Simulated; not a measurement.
# Calculations on Pt

## 1. Relaxation

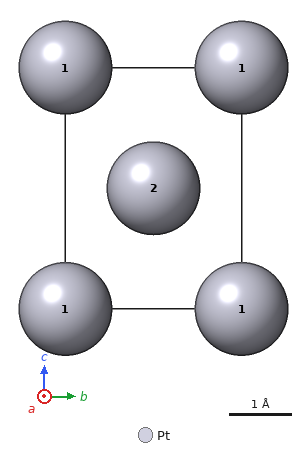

Starting structure of solid Pt (set up in I4/mmm). The picture is a spheres-only view of the cell of the calculation, seen along the a axis.

Case: biaxial strain in the a-b plane of +2.0 %; c and atoms relaxed.

The calculation used DFT r2SCAN, scalar-relativistic, plane waves, PAW.

Input
```yaml
crystal:
  lattice:
    - [2.0095125888, 2.0095125888, 0.0]
    - [-2.0095125888, 2.0095125888, 0.0]
    - [0.0, 0.0, 3.8929381131]
  atoms:
    - { symbol: Pt, position: [0.0, 0.0, 0.0] }
    - { symbol: Pt, position: [0.5, 0.5, 0.5] }
basis:
  ecutwfc: 500
kpoints:
  mp_grid: { grid: [18, 18, 14] }
hamiltonian:
  xc: r2scan
scf:
  occupations: { method: gaussian, width: 0.1 }
output:
  forces: true
  stress: true
  eigenvalues: true
relax:
  adjacent_minimum: "off"
  f_tol: 0.008
  max_steps: 40
  cell: { stress_tol: 0.015, fix: [a, b, gamma] }
```

Command:
```bash
dft run input.yaml --threads 1 --pin off --max-ram 2560MiB --backend cpu --events-out ev --progress --plain --runs-dir out
```

**Predict the outcome.**

No atom moves by more than 0.005 Å relative to the cell. Cell: a = b unchanged at 2.842 Å, c 3.893 → 3.821 Å (−1.9 %). Volume −1.9 %. Near-neighbour distances that change, for instance: Pt1–Pt2 2.798 → 2.773 Å. The space group stays I4/mmm (No. 139). The energy falls by 5.1 meV per atom in 4 accepted moves (6 points after the start). All forces vanish by symmetry, so only the cell relaxes. Pressure: −6.89 GPa at the start and −2.15 GPa at the end. The SCF was repeated twice at an unchanged geometry on a basis and grid sized afresh for the cell, which shifted the energy by 0.1 meV per atom at most. The run took 3.7 min on 1 thread of Intel(R) Xeon(R) Platinum 8259CL CPU @ 2.50GHz (Skylake/Cascade Lake) (shared host), peak memory 0.71 GiB.

Step by step:

| step | E − E(0), meV/atom | pressure, GPa | volume, Å³/atom | note |
| --- | --- | --- | --- | --- |
| 0 | 0.00 | -6.89 | 15.720 |  |
| 1 | -0.87 | 2.71 | 15.166 |  |
| 2 | -5.23 | -2.41 | 15.444 |  |
| 3 | -5.25 | -2.16 | 15.430 |  |
| 4 | -5.13 | -2.17 | 15.430 | same geometry, new basis |
| 5 | -5.13 | -2.15 | 15.429 |  |
| 6 | -5.13 | -2.15 | 15.429 | same geometry, new basis |

After the run, drawn alike:

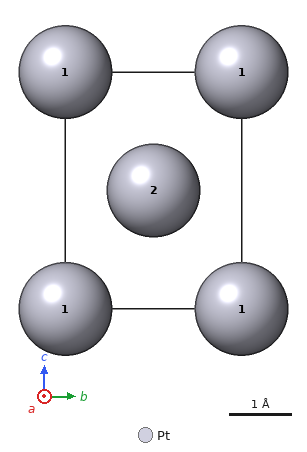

## 2. Relaxation

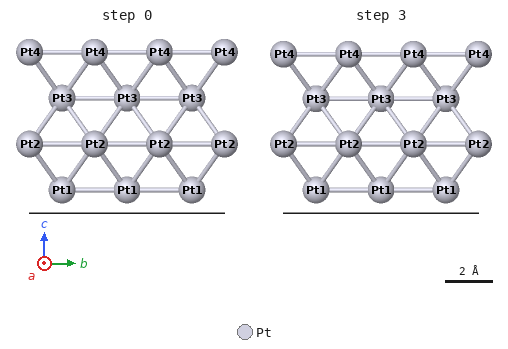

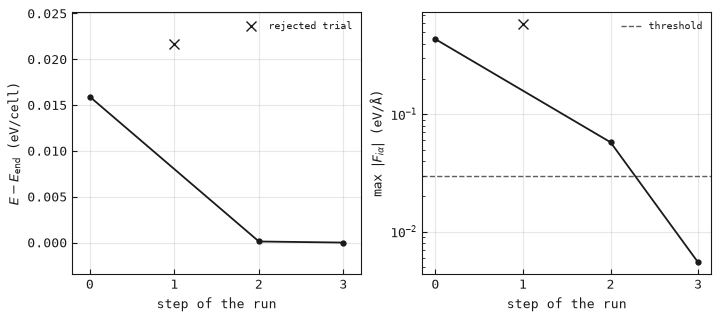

First and last geometry of a constrained relaxation of a slab of composition Pt (cut from the Fm-3m phase), with the history of the run. A ball-and-stick model of the 2 × 3 repeat of the cell, outlined in the plane, without the vacuum, seen along the a axis.

Case: clean slab, lower half held. The slab is the (1 0 0) face of Pt. 2 atoms are held fixed.

Theory: DFT PBEsol, scalar-relativistic, plane waves, PAW. Settings: plane-wave cutoff 420 eV; k-point mesh 10 × 10 × 1; occupations gaussian; smearing width 0.1 eV; no spin polarisation; dipole correction; atoms relaxed in a fixed cell; force threshold 0.03 eV/Å; at most 70 steps.

Did the run converge, and what did it change?

Answer. It converged. The largest move is that of Pt4, 0.085 Å along the normal (−c). The cell stays as it was. Near-neighbour distances that change, for instance: Pt3–Pt4 2.770 → 2.728 Å, Pt2–Pt3 2.770 → 2.753 Å. The energy falls by 15.9 meV per cell of the calculation in 2 accepted moves (3 points after the start). The largest force component left free by the constraints goes from 0.44 to 0.0055 eV/Å. The line search rejected the trial step at point 1 of the run, counted from 0. The run took 33 s on 2 threads of Intel(R) Xeon(R) Platinum 8375C CPU @ 2.90GHz (Ice Lake) (shared host), peak memory 0.54 GiB.

## 3. A change

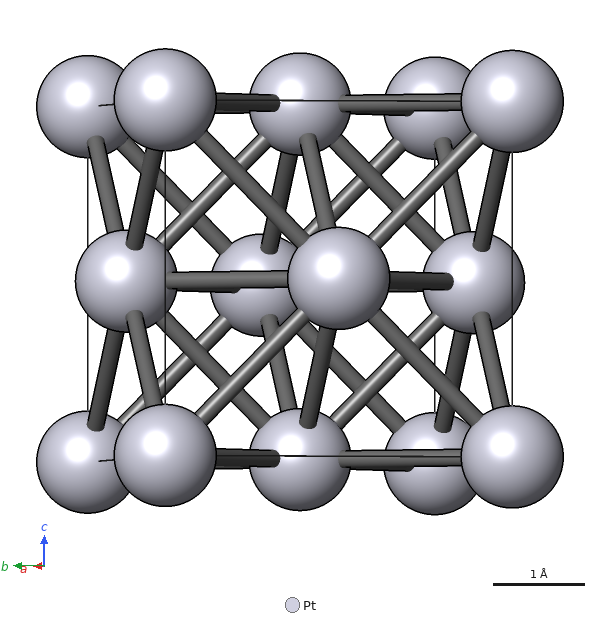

The starting point is crystalline Pt (set up in Fm-3m). The picture is a ball-and-stick view of the conventional cell (2 times the calculation's cell), seen from a free direction. Lengths and directions refer to the drawn axes.

Method: DFT r2SCAN, scalar-relativistic, plane waves, PAW. (plane-wave cutoff 500 eV; k-point mesh 18 × 18 × 14; occupations gaussian; smearing width 0.1 eV; no spin polarisation)

Change: Biaxial strain in the a–b plane, −3.0 %, is applied. The c axis and the atoms are relaxed.

**Predict the response.**

Cell: a = b 3.940 → 3.822 Å (−3.0 %), c 3.940 → 4.111 Å (+4.3 %). Volume −1.8 %. The atoms keep their places relative to the cell (all moves are under 0.005 Å). Near-neighbour distances before and after: Pt–Pt 2.786 → 2.703 to 2.807 Å. The space group (tolerance 0.01 Å) goes from Fm-3m (No. 225) to I4/mmm (No. 139). Energy change: +22.8 meV per atom. Pressure: 0.0 GPa before, 6.0 GPa after. The principal stresses (compression positive) are 0.0 GPa along c and 9.0 GPa across it.

Drawn alike, the variant:

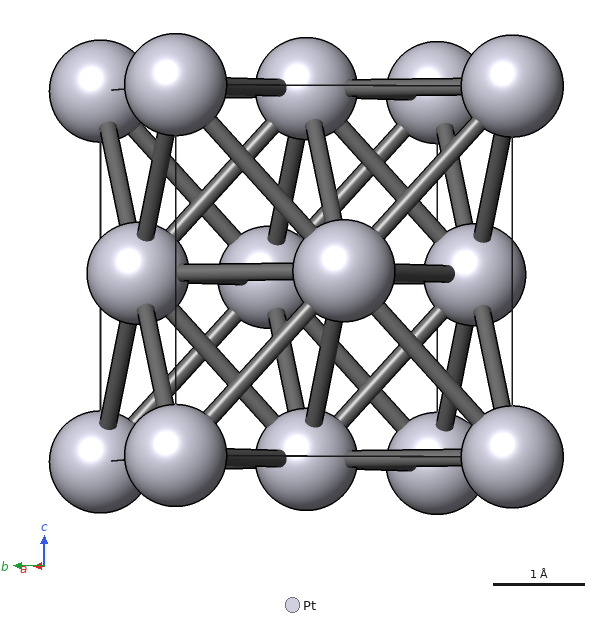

## 4. Series

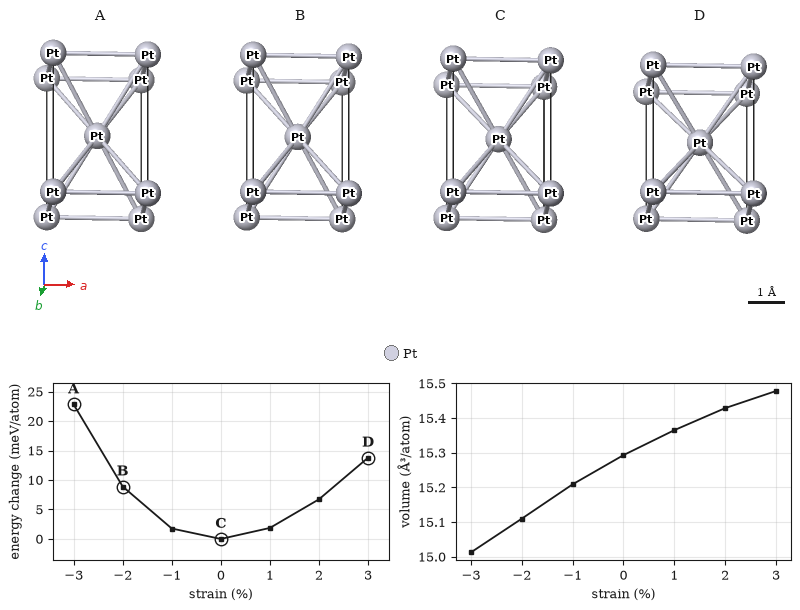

Members of a series of calculations on solid Pt (set up in Fm-3m), marked on the first curve. The picture is a ball-and-stick view of the cell of the calculation, seen from a free direction.

Level of theory: DFT r2SCAN, scalar-relativistic, plane waves, PAW. Set-up: plane-wave cutoff 500 eV; k-point mesh 18 × 18 × 14; occupations gaussian; smearing width 0.1 eV; no spin polarisation.

### Which kind of strain is it, and how does the structure respond?

Biaxial strain in the a–b plane, c and atoms relaxed. A (strain −3.0 %): energy change 22.8 meV/atom, volume 15.01 Å³ per atom. B (strain −2.0 %): energy change 8.9 meV/atom, volume 15.11 Å³ per atom. C (strain 0.0 %): energy change 0.0 meV/atom, volume 15.29 Å³ per atom. D (strain 3.0 %): energy change 13.8 meV/atom, volume 15.48 Å³ per atom. The rest compares A with D. The volume changes by +3.1 %, with a = b 2.703 → 2.870 Å (+6.2 %), c 4.111 → 3.759 Å (−8.6 %). Some distances before and after: Pt–Pt 2.703 → 2.870 Å, Pt–Pt 2.807 → 2.766 Å.

## 5. Series

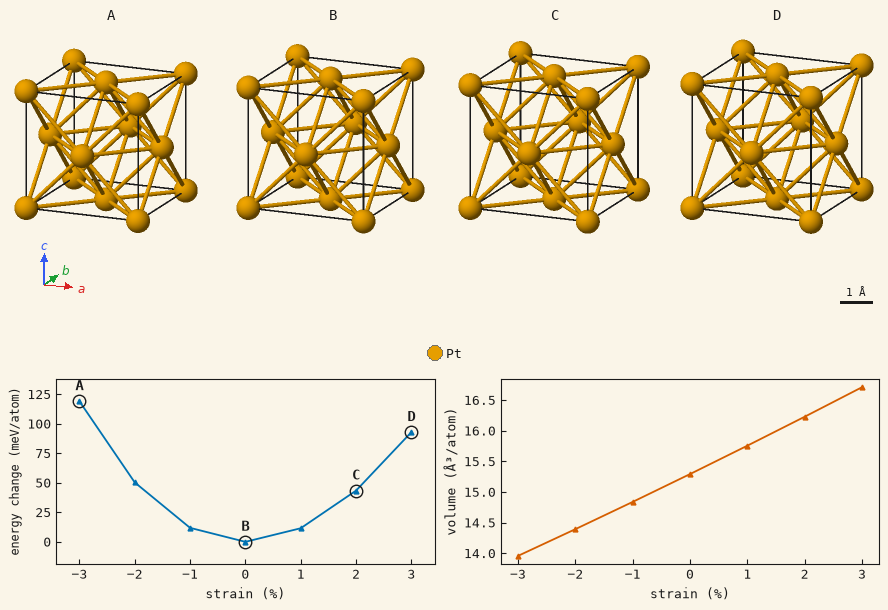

Members of a series of calculations on a crystal of Pt (set up in Fm-3m), marked on the first curve. Style: ball-and-stick. Shown: the conventional cell (2 times the calculation's cell), slightly off an axis. Lengths and directions refer to the drawn axes.

Level of theory: DFT r2SCAN, scalar-relativistic, plane waves, PAW. (plane-wave cutoff 500 eV; k-point mesh 18 × 18 × 14; occupations gaussian; smearing width 0.1 eV; no spin polarisation)

**Describe the series.**

Equal strain along all axes, cell held, atoms relaxed. A (strain −3.0 %): energy change 119 meV/atom, volume 13.96 Å³ per atom. B (strain 0.0 %): energy change 0.0 meV/atom, volume 15.29 Å³ per atom. C (strain 2.0 %): energy change 43.4 meV/atom, volume 16.23 Å³ per atom. D (strain 3.0 %): energy change 92.9 meV/atom, volume 16.71 Å³ per atom. The rest compares A with D. Cell: a = b = c 3.822 → 4.058 Å (+6.2 %). Volume +19.7 %. Some distances before and after: Pt–Pt 2.703 → 2.870 Å.
